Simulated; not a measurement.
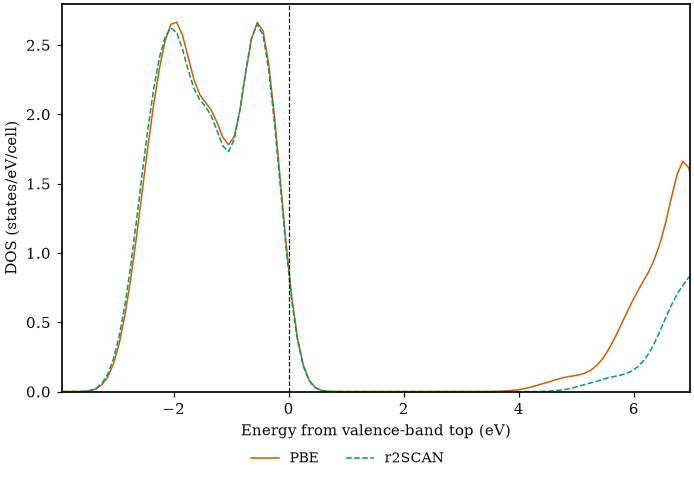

Total densities of states of CsCl-type NaCl, space group Pm-3m (No. 221), 2 atoms in the cell (cubic a = 3.502 Å), by two methods on the same cell. The DOS curves are built from the levels of the k mesh with Gaussians 0.55 eV wide, which also blur the band edges; ripples of that width can come from the mesh. Each is counted from its own valence-band top.

How do the methods compare?

Answer. PBE gives a gap of 3.98 eV and r2SCAN gives a gap of 4.78 eV.

Settings. PBE: built-in PAW, no spin polarisation, no spin-orbit coupling, 8×8×8 k mesh, 420 eV cutoff, Fermi-Dirac smearing of 0.05 eV. r2SCAN: built-in PAW, no spin polarisation, no spin-orbit coupling, 8×8×8 k mesh, 500 eV cutoff, Fermi-Dirac smearing of 0.05 eV.

Gaps are the smallest over all k points computed. LDA, GGA and most meta-GGA functionals understate gaps. The usual form of NaCl is rocksalt. r2SCAN: the PAW data sets were made with another functional.

Wall times with 2 atoms in the input: PBE band structure, 1.5 s on 2 threads of Intel Xeon at 2.7 GHz; r2SCAN band structure, 4.4 s on one thread of Intel Xeon at 2.3 GHz. The times give a sense of scale, and aren't a controlled comparison. The hosts were shared with other jobs. The program was a development build.
